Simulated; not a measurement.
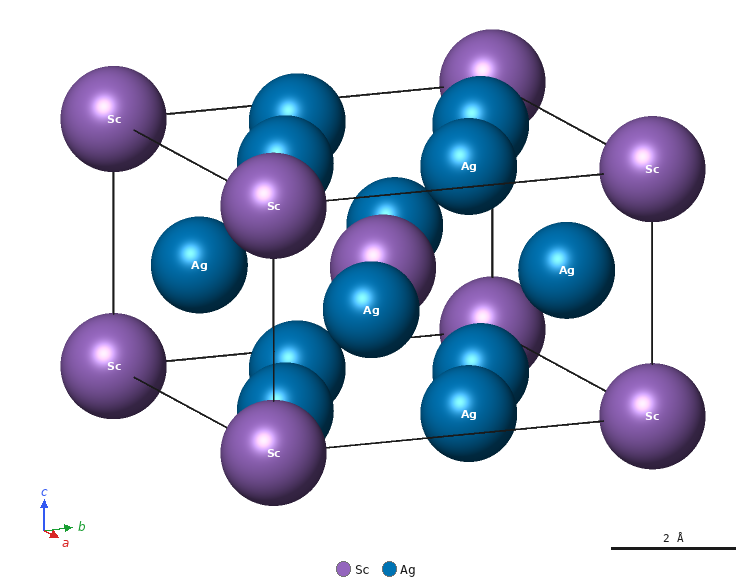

A spheres-only rendering, viewed slightly off an axis. The lines enclose the conventional unit cell; boundary atoms appear with their images.

The cell measures a = 6.663 Å, b = 6.663 Å, c = 4.113 Å, α = 90.00°, β = 90.00°, γ = 90.00°.

> Which compound is drawn?

ScAg₄. The cell holds 2 Sc, 8 Ag, counting shared atoms by their share.

> What lattice type does the structure have?

Body-centred tetragonal.

> Identify the space group.

I4/m (No. 87), with Sc on 2a and Ag on 8h.

The model was built from a structure as deposited in the Crystallography Open Database. The geometry was optimised with the program, DFT PBE, scalar-relativistic, plane waves, PAW.

The PBE cell relaxation behind this (5 atoms in its input) took 3.1 min of wall time on one thread of Intel Xeon Platinum 8581C (Emerald Rapids), with a peak memory of 1 GiB. The host was shared, and the program was a development build.
